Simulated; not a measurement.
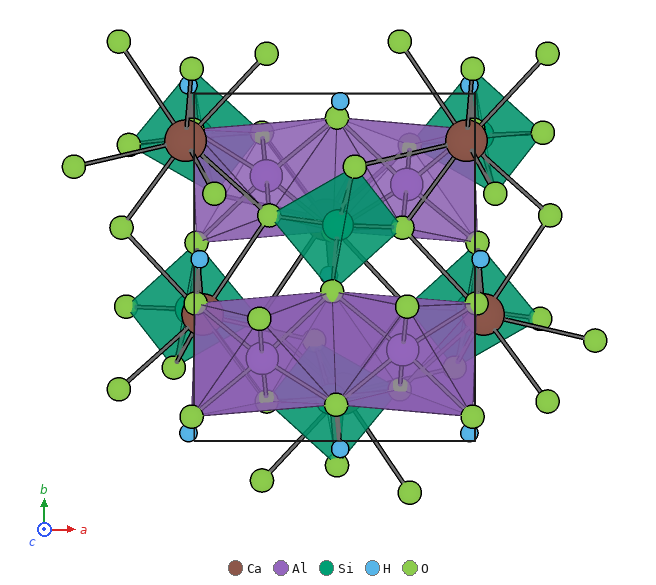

This polyhedral model is shown along the c axis. Thin lines show the conventional unit cell, with boundary atoms drawn in all their periodic places. Some neighbours outside the box are added.

Size of the cell: a = 5.75 Å, b = 7.12 Å, c = 8.61 Å, α = 90.00°, β = 90.00°, γ = 90.00°.

Connected in the drawing: Al–O up to 2.43 Å, Ca–O up to 3.08 Å, H–O up to 1.27 Å, O–Si up to 2.05 Å (cut-off distances).

The composition is CaAlSiHO₅.

### What is the coordination of H?

Each H has one O at about 1.0 Å.

### What does the coordination shell of Al look like?

Six O in a distorted octahedral arrangement at about 1.9 to 2.1 Å.

### What is the topology of the bonding, in broad terms?

The bonds build a three-dimensional framework.

### Identify the polyhedra and their connectivity.

The polyhedra are AlO6 octahedra and SiO4 tetrahedra; they share corners and edges.

Origin of the cell: a structure listed in the Materials Project. Earlier steps of the study may have refined or changed the cell and positions. A calculation with the program used it as input.

Timing: a run of the calculation behind this (36 atoms in its input) took 1.8 min of wall time on one thread of Arm Neoverse V1. Launch command: `dft run input.yaml --threads 1 --pin off --max-ram 2560MiB --backend cpu --events-out ev --progress --plain --runs-dir out`. The host was shared, so the time is rough. The program was a development build.
